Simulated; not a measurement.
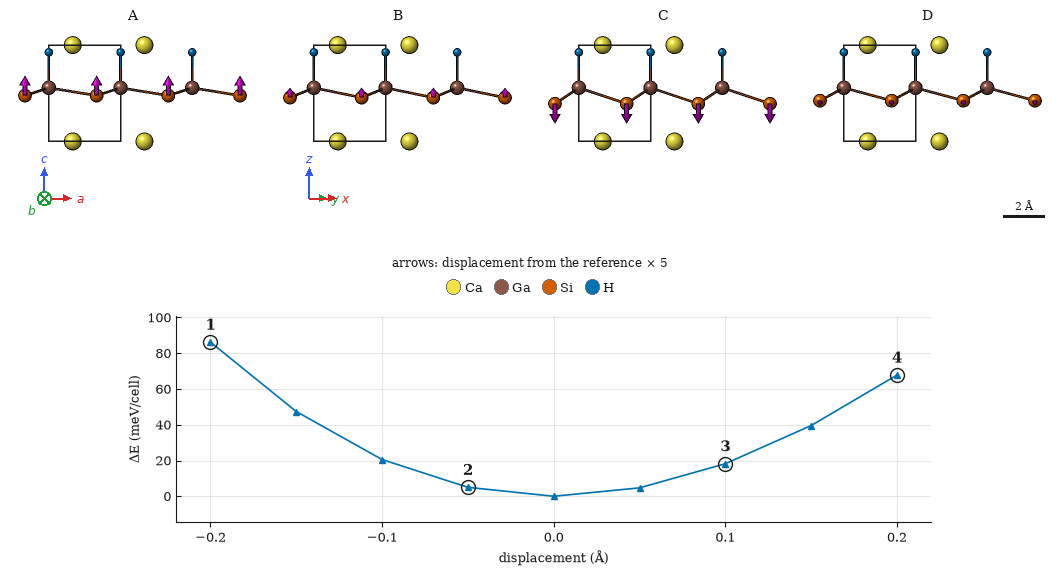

A scan of solid CaGaSiH (P3m1): the whole Si sublattice is shifted rigidly, along Cartesian [0 0 1], all else fixed. The frames are shuffled; the numbered points of the plot belong to them. The picture is a ball-and-stick view of the cell of the calculation, repeated 2 × 2 × 1 with one cell outlined, seen along the b axis. Purple arrows: displacements from the reference.

Level of theory: DFT PBE, scalar-relativistic, plane waves, PAW. Set-up: plane-wave cutoff 420 eV; k-point mesh 9 × 9 × 8; occupations gaussian; smearing width 0.03 eV; no spin polarisation. Energies (free energies at the smearing named) are counted from the cell as listed in its source, which wasn't relaxed.

Match the frames to the points.

Point 1 is frame C (the displacement −0.20 Å, 86.2 meV/cell); 2 is frame D (the displacement −0.05 Å, 5.0 meV/cell); 3 is frame B (the displacement 0.10 Å, 18.2 meV/cell); 4 is frame A (the displacement 0.20 Å, 67.8 meV/cell). Of the computed points the lowest is at the displacement 0.00 Å, 0.0 meV/cell. The end points stand at 86.2 meV/cell (−0.20 Å) and 67.8 meV/cell (0.20 Å). A fit over the points gives a curvature at zero of about 3.9 eV/Å² per cell. The well is lopsided: at ±0.20 Å the energy is 1.3 times higher on the negative side. The distortion keeps the space group P3m1.

Time and hardware: 9 of the runs behind this (PBE single point; inputs of 4 atoms) needed 9.4 to 9.8 s of wall time each (median 9.6 s), on one thread (processor not recorded). The program was a development build.
